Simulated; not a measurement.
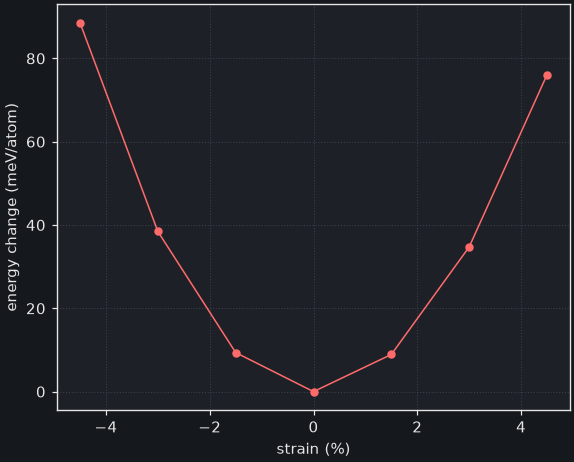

The plot gives the computed energy change against strain for ZrO₂, space group P4_2/nmc (No. 137).

Cell as given: a = 3.601 Å, b = 3.601 Å, c = 5.228 Å, α = 90.00°, β = 90.00°, γ = 90.00°; 6 atoms.

How it was computed, with an electronic-structure code: energy, stress and cell of a relaxed crystal along a series of strains, atoms and what the cell freedom names relaxed within the symmetry; plane waves with PAW datasets, Γ-centred k mesh; energies extrapolated to zero smearing. Level: r2SCAN, no spin polarisation.

wave cutoff 500 eV; k mesh 6×6×6; occupations Gaussian; smearing width 0.02 eV; strain kind biaxial in the ab plane; cell freedom length and tilt of c free.

Does the undistorted structure sit at the bottom of the curve?

Answer. Yes: the energy rises on both sides of the starting structure, which is therefore a minimum along this path.

Wall time of the runs with 6 atoms in the input: r2SCAN single point, 14 s; r2SCAN cell relaxation (6 runs), 31 to 65 s each. They ran on one thread of AMD EPYC 7R43 (Zen 3). Each time covers all that its run computed. The hosts were shared with other jobs. The program was a development build.
